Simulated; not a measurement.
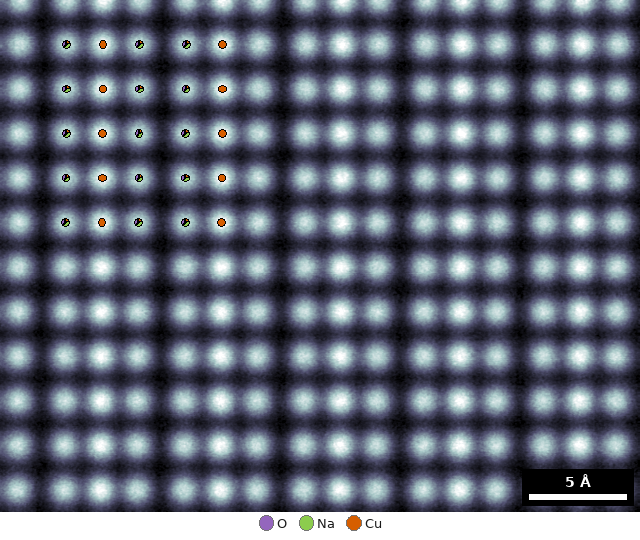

Dark-field STEM-like image of NaCuO (I4/mmm, No. 139) along [110]. The image is simulated as a sum over atoms of Z^1.7, blurred by a 1.15 Å probe (no channelling). The display is stretched by a gamma of 0.65; percentages refer to the linear signal. Shot noise and a slight drift were added. Structure used: the end point of a relaxation (final pressure about 2.3 GPa) with the program, DFT, PAW plane waves, pbe+U.

Coloured dots in one corner mark the columns of the model.

Question: Interpret the image.

Answer: The columns repeat on a rectangular net of 2.32 × 6.22 Å (plane group p2mm). The brightest columns hold 2 Cu per repeat; in falling brightness follow 1 Cu + 2 Na + 2 O (about 80 %). Brightness is counted from the darkest point of the image. The closest visible columns (Cu + 2 Na + 2 O and Cu) are 1.90 Å apart in projection. Along the beam the structure repeats every 12.45 Å (by the cell; the image doesn't show it).

```
         column  atoms along the beam per repeat  peak brightness
             Cu                             2 Cu            100 %
Cu + 2 Na + 2 O                  1 Cu, 2 Na, 2 O             80 %
```

Cost: the run behind this (12 atoms in its input) took 75 s of wall time on 2 threads (processor not recorded). Command: `dft run input.yaml --threads 2 --pin off --max-ram 4096MiB --backend cpu --events-out ev --progress --plain --runs-dir out`. The program was a development build.
